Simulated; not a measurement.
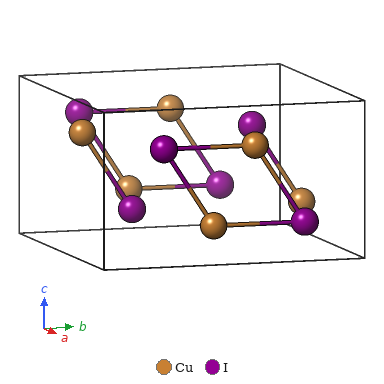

System: CuI, space group Cmcm (No. 63). The picture shows the conventional cell.

The given structure:
```
CELL_PARAMETERS angstrom
3.73320 -3.71110 0.00000
3.73320 3.71110 0.00000
0.00000 0.00000 4.30700
ATOMIC_POSITIONS crystal
Cu 0.42040 0.57960 0.75000
Cu 0.57960 0.42040 0.25000
I 0.77000 0.23000 0.75000
I 0.23000 0.77000 0.25000
```

Method: periodic Kohn-Sham DFT of a crystal at fixed atoms, scaled to the stated factor times the given cell; pressure positive in compression. Level: LDA.

| setting | value |
| --- | --- |
| method | frozen-core PAW |
| relativity | scalar |
| k mesh | 5×5×6 |
| occupations | Fermi–Dirac |
| smearing width | 0.02 eV |
| wave cutoff | 420 eV |
| PAW set | soft_2 |

V(given) is 29.84 Å³/atom.

Describe the result: the pressure and largest field gradient Vzz against V/V(given). The V/V(given) takes the values 0.96, 0.99, 1.02, 1.06.

The pressure falls from −1.495 GPa at V/V(given) 0.96 to −4.715 GPa at 1.06. The largest field gradient Vzz falls from −40.929 1e21 V/m² at V/V(given) 0.96 to −44.343 1e21 V/m² at 1.06.

| V/V(given) | pressure (GPa) | largest field gradient Vzz (1e21 V/m²) |
| --- | --- | --- |
| 0.96 | −1.495 | −40.929 |
| 0.99 | −2.694 | −42.051 |
| 1.02 | −3.677 | −43.095 |
| 1.06 | −4.715 | −44.343 |

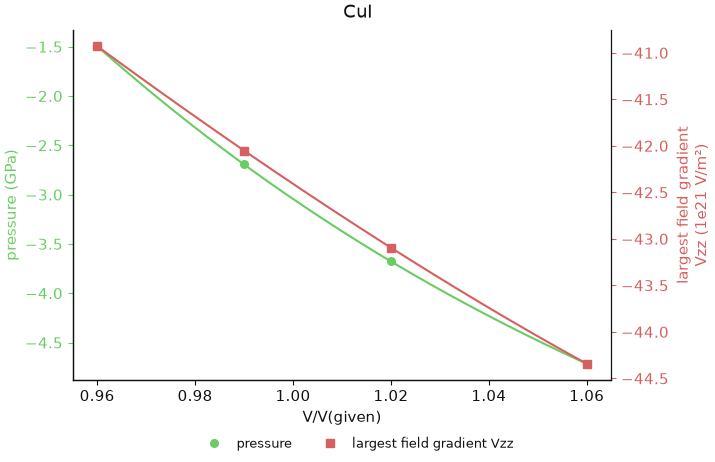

Limits of the calculation: PAW files made with PBE; field gradient without spin-orbit coupling on heavy atoms; no spin-orbit coupling on heavy atoms; the volumes run don't bracket the minimum of the energy, so any equilibrium value is extrapolated; the atomic fractions, and in a volume scan the shape, are frozen while scaling, which makes layered, chain and framework solids too stiff.

Cost: 4 timed runs behind this (inputs of 4 atoms) needed 13 to 18 s of wall time each, on one thread of Arm Neoverse V2. Launch command: `dft run input.yaml --threads 1 --pin off --max-ram 6144MiB --backend cpu --events-out ev --progress --plain --runs-dir out`. The hosts were shared, and the program was a development build.
